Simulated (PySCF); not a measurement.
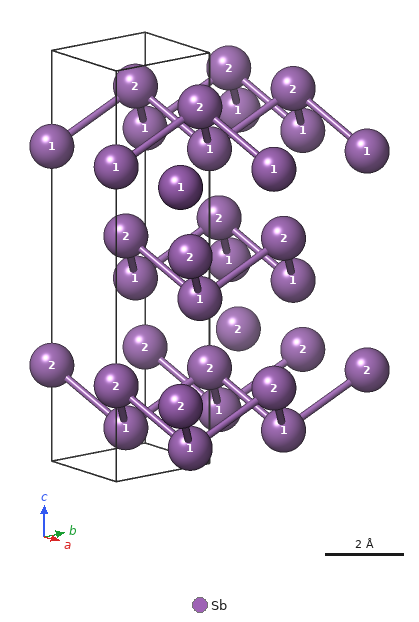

*The structure (ball-and-stick view of the cell 3 times as large as that of the calculation, set on its symmetry axes, repeated 2 × 2 × 1, seen slightly off an axis; atoms are numbered from 1 in the order of the input). An atom can appear more than once, as a periodic image.*

Near neighbours in the periodic cell (some may lie outside the picture): Sb has 3 Sb at 2.77 Å.

## Density-of-states run of Sb

The run: density-of-states run of Sb (2 atoms in the cell). Method and program: Kohn-Sham DFT of a periodic cell in Gaussian orbitals, PBE, DZVP-MOLOPT-SR/GTH-PBE, no spin polarisation (PySCF 2.14.0).

The structure derives from an entry of the Crystallography Open Database. Its volume is 0.86 times that of the source entry. It belongs to a series of runs on one base structure; here: volume = 0.86.

The program's output:
```
Discarded 0 diffused primitive functions, 0 contracted functions
time reversal: False
k-points in IBZ                         weights
  0:  0.000000,  0.000000,  0.000000    1/512
  1:  0.500000,  0.000000,  0.000000    3/512
  2:  0.500000,  0.500000,  0.000000    3/512
  3:  0.500000,  0.500000,  0.500000    1/512
  4:  0.625000,  0.000000,  0.000000    6/512
  5:  0.625000,  0.375000,  0.000000    6/512
  6:  0.625000,  0.500000,  0.000000    12/512
  7:  0.625000,  0.500000,  0.375000    6/512
  8:  0.625000,  0.500000,  0.500000    6/512
  9:  0.625000,  0.625000,  0.000000    6/512
 10:  0.625000,  0.625000,  0.375000    6/512
 11:  0.625000,  0.625000,  0.500000    6/512
 12:  0.625000,  0.625000,  0.625000    2/512
 13:  0.750000,  0.000000,  0.000000    6/512
 14:  0.750000,  0.250000,  0.000000    6/512
 15:  0.750000,  0.375000,  0.000000    12/512
 16:  0.750000,  0.375000,  0.375000    6/512
 17:  0.750000,  0.500000,  0.000000    12/512
 18:  0.750000,  0.500000,  0.250000    6/512
 19:  0.750000,  0.500000,  0.375000    12/512
 20:  0.750000,  0.500000,  0.500000    6/512
 21:  0.750000,  0.625000,  0.000000    12/512
 22:  0.750000,  0.625000,  0.250000    12/512
 23:  0.750000,  0.625000,  0.375000    12/512
 24:  0.750000,  0.625000,  0.500000    12/512
 25:  0.750000,  0.625000,  0.625000    6/512
 26:  0.750000,  0.750000,  0.000000    6/512
 27:  0.750000,  0.750000,  0.250000    6/512
 28:  0.750000,  0.750000,  0.375000    6/512
 29:  0.750000,  0.750000,  0.500000    6/512
 30:  0.750000,  0.750000,  0.625000    6/512
 31:  0.750000,  0.750000,  0.750000    2/512
 32:  0.875000,  0.000000,  0.000000    6/512
 33:  0.875000,  0.125000,  0.000000    6/512
 34:  0.875000,  0.250000,  0.000000    12/512
 35:  0.875000,  0.250000,  0.250000    6/512
 36:  0.875000,  0.375000,  0.000000    12/512
 37:  0.875000,  0.375000,  0.250000    12/512
 38:  0.875000,  0.375000,  0.375000    6/512
 39:  0.875000,  0.500000,  0.000000    12/512
 40:  0.875000,  0.500000,  0.125000    6/512
 41:  0.875000,  0.500000,  0.250000    12/512
 42:  0.875000,  0.500000,  0.375000    12/512
 43:  0.875000,  0.500000,  0.500000    6/512
 44:  0.875000,  0.625000,  0.000000    12/512
 45:  0.875000,  0.625000,  0.125000    12/512
 46:  0.875000,  0.625000,  0.250000    12/512
 47:  0.875000,  0.625000,  0.375000    12/512
 48:  0.875000,  0.625000,  0.500000    12/512
 49:  0.875000,  0.625000,  0.625000    6/512
 50:  0.875000,  0.750000,  0.000000    12/512
 51:  0.875000,  0.750000,  0.125000    12/512
 52:  0.875000,  0.750000,  0.250000    12/512
 53:  0.875000,  0.750000,  0.375000    12/512
 54:  0.875000,  0.750000,  0.500000    12/512
 55:  0.875000,  0.750000,  0.625000    12/512
 56:  0.875000,  0.750000,  0.750000    6/512
 57:  0.875000,  0.875000,  0.000000    6/512
 58:  0.875000,  0.875000,  0.125000    6/512
 59:  0.875000,  0.875000,  0.250000    6/512
 60:  0.875000,  0.875000,  0.375000    6/512
 61:  0.875000,  0.875000,  0.500000    6/512
 62:  0.875000,  0.875000,  0.625000    6/512
 63:  0.875000,  0.875000,  0.750000    6/512
 64:  0.875000,  0.875000,  0.875000    2/512

******** <class 'pyscf.pbc.scf.smearing.SmearingKsymAdaptedKRKS'> ********
method = SmearingKsymAdaptedKRKS
initial guess = minao
damping factor = 0
level_shift factor = 0
DIIS = <class 'pyscf.scf.diis.CDIIS'>
diis_start_cycle = 1
diis_space = 8
diis_damp = 0
SCF conv_tol = 1e-07
SCF conv_tol_grad = None
SCF max_cycles = 60
direct_scf = True
direct_scf_tol = 1e-13

******** PBC SCF flags ********
N kpts (BZ) = 512
N kpts (IBZ) = 65
Exchange divergence treatment (exxdiv) = ewald
    madelung (= occupied orbital energy shift) = 0.051167558865048174
    Total energy shift due to Ewald probe charge = -1/2 * Nelec*madelung = -0.255837794325
DF object = <pyscf.pbc.df.fft.FFTDF object>
XC functionals = pbe
small_rho_cutoff = 0
Uniform grid, mesh = [27 27 27]
Set gradient conv threshold to 0.000316228
nelec by numeric integration = 9.999999999999995
init E= -10.9769371992249
    sigma = 0.00183747  Optimized mu = 0.340727441615  entropy = 0.0839793391882
nelec by numeric integration = 10.000000000000682
    Total E(T) = -11.0420391286385  Free energy = -11.0421934381549  E0 = -11.0421162833967
cycle= 1 E= -11.0420391286385  delta_E= -0.0651  |g|= 0.268  |ddm|= 29.2
    sigma = 0.00183747  Optimized mu = 0.331004426477  entropy = 0.0603854274191
nelec by numeric integration = 10.000000000000703
    Total E(T) = -11.0427536178862  Free energy = -11.0428645742975  E0 = -11.0428090960919
cycle= 2 E= -11.0427536178862  delta_E= -0.000714  |g|= 0.179  |ddm|= 5.54
    sigma = 0.00183747  Optimized mu = 0.332277089457  entropy = 0.0728432135856
nelec by numeric integration = 10.000000000000682
    Total E(T) = -11.043186054228  Free energy = -11.0433199014477  E0 = -11.0432529778378
cycle= 3 E= -11.043186054228  delta_E= -0.000432  |g|= 0.0206  |ddm|= 2.05
    sigma = 0.00183747  Optimized mu = 0.332496651982  entropy = 0.0718931404658
nelec by numeric integration = 10.000000000000684
    Total E(T) = -11.0431941073782  Free energy = -11.043326208867  E0 = -11.0432601581226
cycle= 4 E= -11.0431941073782  delta_E= -8.05e-06  |g|= 0.000131  |ddm|= 0.228
    sigma = 0.00183747  Optimized mu = 0.33248843786  entropy = 0.0718947966734
nelec by numeric integration = 10.000000000000687
    Total E(T) = -11.0431941046347  Free energy = -11.0433262091667  E0 = -11.0432601569007
cycle= 5 E= -11.0431941046347  delta_E= 2.74e-09  |g|= 7.56e-06  |ddm|= 0.0024
    sigma = 0.00183747  Optimized mu = 0.332488456185  entropy = 0.0718948191009
nelec by numeric integration = 10.000000000000682
    Total E(T) = -11.0431941045946  Free energy = -11.0433262091679  E0 = -11.0432601568812
Extra cycle  E= -11.0431941045946  delta_E= 4.01e-11  |g|= 2.33e-06  |ddm|= 0.000137
converged SCF energy = -11.0431941045946
levels (eV)
k  0.0000  0.0000  0.0000   -5.075 4.976 6.477 6.847 6.847 11.069 11.932 11.932 14.373 14.373
k  0.5000  0.0000  0.0000   -2.312 -1.530 6.545 6.706 8.458 8.809 9.149 9.204 18.601 18.837
k  0.5000  0.5000  0.0000   -2.183 0.536 2.627 4.397 4.535 9.959 14.831 16.185 17.326 18.587
k  0.5000  0.5000  0.5000   -3.254 -0.862 7.280 7.280 8.762 8.819 8.819 10.420 17.862 18.839
k  0.6250  0.0000  0.0000   -3.343 -0.162 6.557 6.596 8.284 9.226 9.528 9.608 16.639 17.511
k  0.6250  0.3750  0.0000   -1.628 -0.698 2.482 5.001 5.466 12.139 12.946 13.391 16.084 17.791
k  0.6250  0.5000  0.0000   -2.307 0.414 2.685 4.610 4.945 10.794 14.001 14.589 16.303 19.974
k  0.6250  0.5000  0.3750   -2.775 -0.507 4.130 5.025 8.560 9.193 12.797 13.430 15.673 17.026
k  0.6250  0.5000  0.5000   -3.163 -0.621 5.559 6.399 7.715 10.036 10.515 11.961 15.968 19.016
k  0.6250  0.6250  0.0000   -2.982 1.223 3.434 4.775 4.795 10.244 14.280 15.131 15.620 18.110
k  0.6250  0.6250  0.3750   -2.680 -0.400 3.354 5.861 6.999 10.902 11.759 14.501 15.665 17.638
k  0.6250  0.6250  0.5000   -3.340 -0.356 5.221 6.928 8.268 9.384 10.227 12.285 16.487 17.112
k  0.6250  0.6250  0.6250   -3.747 -0.046 7.135 7.135 8.696 9.241 9.241 10.616 16.795 17.254
k  0.7500  0.0000  0.0000   -4.315 1.771 6.486 6.632 7.965 10.275 10.387 10.494 15.126 15.353
k  0.7500  0.2500  0.0000   -2.989 0.049 3.775 6.701 7.069 9.609 10.509 13.791 15.112 17.020
k  0.7500  0.3750  0.0000   -1.861 -1.108 3.334 5.776 6.314 10.659 11.442 14.216 15.865 16.846
k  0.7500  0.3750  0.3750   -2.062 -0.326 2.458 5.085 5.899 11.704 12.434 15.073 16.064 18.175
k  0.7500  0.5000  0.0000   -2.460 -0.282 3.617 5.212 5.850 11.677 12.281 13.330 14.245 19.053
k  0.7500  0.5000  0.2500   -1.652 -0.570 2.942 2.960 8.212 9.745 14.014 14.030 16.373 16.623
k  0.7500  0.5000  0.3750   -2.287 -0.154 2.846 4.012 7.409 10.710 12.829 15.125 15.833 17.395
k  0.7500  0.5000  0.5000   -2.877 0.009 3.637 5.391 6.355 11.835 11.983 14.141 14.790 19.499
k  0.7500  0.6250  0.0000   -3.445 1.220 4.279 5.136 5.781 11.271 12.916 13.132 13.961 18.725
k  0.7500  0.6250  0.2500   -1.876 -0.613 3.007 3.890 7.228 10.507 12.687 15.012 15.606 17.050
k  0.7500  0.6250  0.3750   -2.393 -0.286 3.021 4.383 8.284 9.599 13.323 14.336 15.925 16.271
k  0.7500  0.6250  0.5000   -3.242 0.186 4.166 5.373 8.057 9.815 12.472 13.048 15.145 18.154
k  0.7500  0.6250  0.6250   -3.824 0.552 5.923 6.103 7.675 10.543 10.953 11.797 14.706 17.760
k  0.7500  0.7500  0.0000   -4.101 2.290 4.877 5.449 6.571 10.968 11.800 13.272 14.774 16.767
k  0.7500  0.7500  0.2500   -2.395 -0.470 3.818 5.244 6.020 11.348 11.784 13.382 14.479 19.769
k  0.7500  0.7500  0.3750   -2.296 -0.721 3.292 5.735 6.866 10.827 11.362 14.028 15.653 17.232
k  0.7500  0.7500  0.5000   -3.304 0.307 3.678 6.569 7.902 9.902 10.839 13.941 15.779 16.397
k  0.7500  0.7500  0.6250   -4.060 1.018 5.176 7.365 9.103 9.282 9.766 12.494 15.491 15.566
k  0.7500  0.7500  0.7500   -4.456 1.609 6.948 6.948 8.412 10.204 10.204 10.988 15.334 15.590
k  0.8750  0.0000  0.0000   -4.901 3.754 6.502 6.770 7.408 11.071 11.450 11.512 14.164 14.386
k  0.8750  0.1250  0.0000   -4.565 2.684 5.698 7.125 7.848 10.226 10.270 12.146 14.086 15.128
k  0.8750  0.2500  0.0000   -3.838 1.008 5.098 7.316 7.834 9.244 9.681 12.283 14.895 15.668
k  0.8750  0.2500  0.2500   -3.380 1.047 4.815 5.150 5.397 10.912 12.748 12.792 14.624 18.521
k  0.8750  0.3750  0.0000   -2.756 -0.712 4.995 6.731 7.457 9.156 9.827 11.815 16.482 17.333
k  0.8750  0.3750  0.2500   -2.652 0.333 3.539 4.324 6.061 11.079 12.208 14.297 15.390 18.864
k  0.8750  0.3750  0.3750   -2.270 0.258 2.828 4.717 4.949 10.587 13.697 15.519 16.034 19.793
k  0.8750  0.5000  0.0000   -2.434 -1.108 5.217 6.135 7.128 9.799 10.265 11.320 16.582 18.711
Mulliken charges [-0. -0.]
   -5.90    0.0000
   -5.40    0.0014
   -4.90    0.1652
   -4.40    0.3841
   -3.90    0.5423
   -3.40    0.6090
   -2.90    0.8699
   -2.40    0.9425
   -1.90    0.8671
   -1.40    0.2173
   -0.90    0.4682
   -0.40    0.8548
    0.10    0.7454
    0.60    0.5308
    1.10    0.5078
    1.60    0.1445
    2.10    0.1531
    2.60    0.6273
    3.10    0.6847
    3.60    0.7794
    4.10    1.1351
    4.60    0.8736
    5.10    1.5375
    5.60    0.9846
    6.10    1.4062
    6.60    1.1767
    7.10    1.1531
    7.60    0.8503
    8.10    0.7480
    8.60    0.2357
    9.10    0.6472
    9.60    1.2185
   10.10    1.0424
   10.60    1.4517
   11.10    1.1182
   11.60    1.0589
   12.10    1.0925
   12.60    1.1659
   13.10    1.1108
   13.60    0.3708
   14.10    1.1382
   14.60    1.4765
   15.10    1.3608
   15.60    1.2124
   16.10    1.0797
   16.60    0.9876
   17.10    0.7476
   17.60    0.6363
   18.10    1.2391
   18.60    1.2816
   19.10    1.0942
```

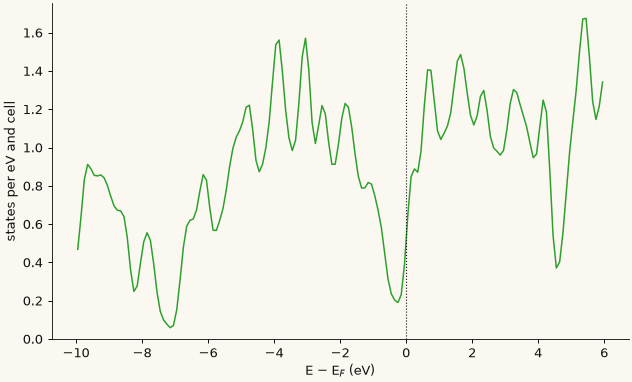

*Density of states from the levels on the mesh of the run, whose fine structure reflects that mesh, with energies from the Fermi level of the run.*

At the top of the window the curve may fall because the computed bands end.

This output came from the following input.

Input file:
```python
import json
import numpy as np
from pyscf.pbc import gto, scf, dft, df

cell = gto.Cell()
cell.basis = 'DZVP-MOLOPT-SR-GTH-q5'
cell.pseudo = 'GTH-PBE-q5'
cell.fromfile('Sb.xyz')
cell.ke_cutoff = 50  # hartree
cell.exp_to_discard = 0.02
cell.precision = 1e-08
cell.space_group_symmetry = True
cell.symmorphic = False
cell.max_memory = 5880  # MB
cell.verbose = 4
cell.build()

res = {}
kpts = cell.make_kpts([8, 8, 8], space_group_symmetry=True, time_reversal_symmetry=True)
cell.space_group_symmetry = False  # the mesh holds the operations; no search on the supercells of the integral code
mf = dft.KRKS(cell, kpts, xc='pbe')
mf = mf.multigrid_numint()
mf = mf.smearing(sigma=0.00183747, method='fermi')  # hartree
mf.conv_tol = 1e-07
mf.max_cycle = 60

mf.kernel()
res.update(converged=bool(mf.converged), e_tot=mf.e_tot, nelec=cell.nelectron, nao=cell.nao, mesh=list(map(int, cell.mesh)), a=cell.lattice_vectors().tolist(), coords=cell.atom_coords().tolist(),
           mo_energy=[np.real(x).tolist() for x in mf.mo_energy], mo_occ=[np.real(x).tolist() for x in mf.mo_occ])
res.update(e_free=mf.e_free, e_zero=mf.e_zero)
res.update(kpts=kpts.kpts_scaled_ibz.tolist(), weights=kpts.weights_ibz.tolist())
res['parts'] = {k: float(np.real(v)) for k, v in mf.scf_summary.items() if np.isscalar(v)}
json.dump(res, open('results.json', 'w'))
if not mf.converged:
    raise SystemExit('SCF not converged')

print('levels (eV)')
for i, kp in enumerate(res['kpts'][:40]):
    print('k %7.4f %7.4f %7.4f  ' % tuple(kp), ' '.join('%.3f' % (x * 27.211386) for x in res['mo_energy'][i][:10]))

mf = mf.to_khf()  # unfold to the whole mesh
kpts = mf.kpts
# Mulliken populations
dm, s = np.asarray(mf.make_rdm1()), np.asarray(mf.get_ovlp())
sites = cell.aoslice_by_atom()[:, 2:]
tot = np.einsum('kij,kji->i', dm, s).real / len(kpts)
res['mulliken'] = [cell.atom_charge(i) - tot[a0:a1].sum() for i, (a0, a1) in enumerate(sites)]
print('Mulliken charges', np.round(res['mulliken'], 5))

# density of states, Gaussians of 0.15 eV
e = np.asarray(mf.mo_energy).real.reshape(1, -1) * 27.211386
ef = mf.get_fermi()
ef = np.max(ef) * 27.211386
x = np.arange(-15, 10.01, 0.1) + round(ef, 1)
dos = np.exp(-((x[:, None, None] - e) / 0.15) ** 2 / 2).sum(-1).T / (0.15 * np.sqrt(2 * np.pi) * len(kpts)) * 2
res.update(dos_e=x.tolist(), dos=dos.tolist())
for a, b in zip(x[::5], dos.T[::5]):
    print('%8.2f' % a, ' '.join('%9.4f' % y for y in b))
res['done'] = True
json.dump(res, open('results.json', 'w'))
```

File Sb.xyz:
```
2
Lattice="2.0485764317 1.1827461543 3.5737397782 -2.0485764317 1.1827461543 3.5737397782 0.0000000000 -2.3654923086 3.5737397782" Properties=species:S:1:pos:R:3 pbc="T T T"
Sb     0.0000000000      0.0000000000      8.2179218322
Sb     0.0000000000      0.0000000000      2.5032975024
```

Command:
```bash
OMP_NUM_THREADS=4 python -u run.py > log
```

Results in brief:

```json
{"quantity": "outcome", "value": "converged"}
{"quantity": "space group (tolerance 0.01 Å)", "value": "R-3m (166)"}
{"quantity": "electrons treated", "value": "10"}
{"quantity": "free energy", "value": "−300.5042 eV"}
{"quantity": "total energy", "value": "−300.5006 eV"}
{"quantity": "Fermi energy", "value": "9.047 eV"}
{"quantity": "gap on the k-point mesh", "value": "none (metallic)"}
{"quantity": "hardware", "value": "4 threads of Intel Xeon @ 2.50GHz (Skylake/Cascade Lake), 189 GiB of memory available, shared host"}
{"quantity": "wall time", "value": "2.1 min (CPU time 6.4 min)"}
{"quantity": "peak memory", "value": "4.1 GiB"}
```
